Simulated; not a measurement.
# HgTe: what the fields show

```yaml
crystal:
  lattice:
    - [6.05465, 0.00000, 0.00000]
    - [0.00000, 6.61468, 0.00000]
    - [0.00000, 0.00000, 5.85469]
  atoms:
    - { symbol: Hg, position: [0.00000, 0.67647, 0.75000] }
    - { symbol: Hg, position: [0.50000, 0.17647, 0.75000] }
    - { symbol: Hg, position: [0.00000, 0.32353, 0.25000] }
    - { symbol: Hg, position: [0.50000, 0.82353, 0.25000] }
    - { symbol: Te, position: [0.00000, 0.22996, 0.75000] }
    - { symbol: Te, position: [0.50000, 0.72996, 0.75000] }
    - { symbol: Te, position: [0.00000, 0.77004, 0.25000] }
    - { symbol: Te, position: [0.50000, 0.27004, 0.25000] }
```

Space group Cmcm; a structure from a database of computed crystals, not necessarily the ambient phase; changed on purpose from its base cell (strain +0.0250 x Voigt [1, -1, 0, 0, 0, 0], atoms carried along).

The calculation used DFT r2SCAN, scalar-relativistic, plane waves, PAW.

Core electrons are frozen (PAW), and the valence fields are smoothed inside the atomic spheres.

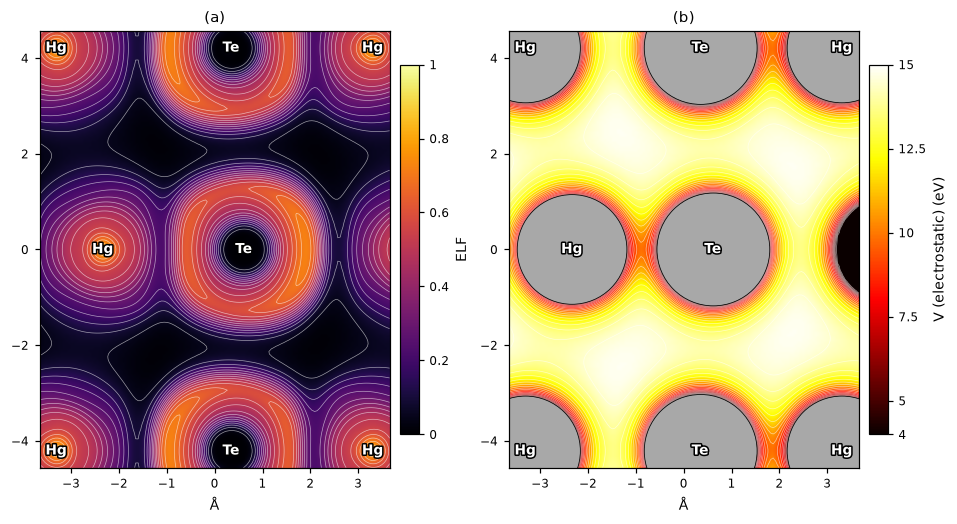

Figure 1. (a) ELF; (b) electrostatic potential (local pseudopotential plus Hartree) felt by an electron on the (101) plane of the conventional cell. Grey discs cover the atomic cores in the potential map.

Interpret the plot.

Answer. Atoms in the plane: Hg and Te. Hg–Te (2.95 Å): the ELF is about 0.40 at the midpoint and 0.25 at its lowest between the atoms. The features right at Hg lie inside the PAW spheres, where the map follows smoothed inner orbitals and isn't to be read closely. Outside the cores the potential energy rises away from the atoms and is highest about 2.4 Å from the nearest atoms; its zero is arbitrary.

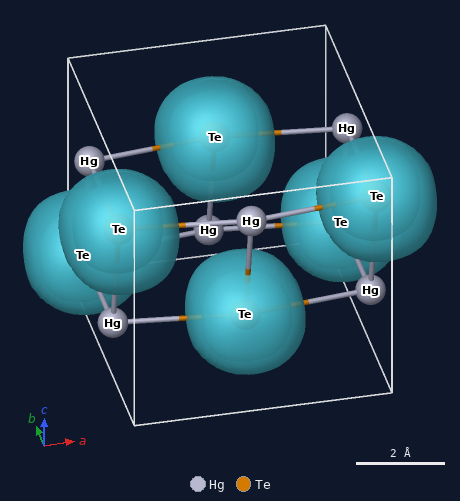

Figure 2. Isosurface of the ELF at 0.55 (cyan), seen at an oblique angle. Only the valence region is drawn (cores and ρ < 0.01 e/Å³ removed). Sticks mark near contacts.

Where are the electrons localised?

Answer. At this value the surface marks out four regions wrapped around Te (the valence shell of each), counted in one cell of 8 atoms. Any copies at cell faces, edges or corners count once. Profiles from the grid: Hg–Te (3.05 Å): the ELF is about 0.35 at the midpoint and 0.25 at its lowest between the atoms.

Does the calculation make it a metal, or give it a gap?

Answer. It has no gap at the Fermi level in this calculation.

Time and hardware: the r2SCAN single point behind this (4 atoms in its input) took 2.8 min (wall time) on one thread of Intel Xeon at 2.7 GHz, with a peak memory of 1.2 GiB. Command: `dft run input.yaml --threads 1 --pin off --max-ram 2560MiB --backend cpu --events-out ev --progress --plain --runs-dir out`. The host was shared, so the time is rough. The program was a development build.
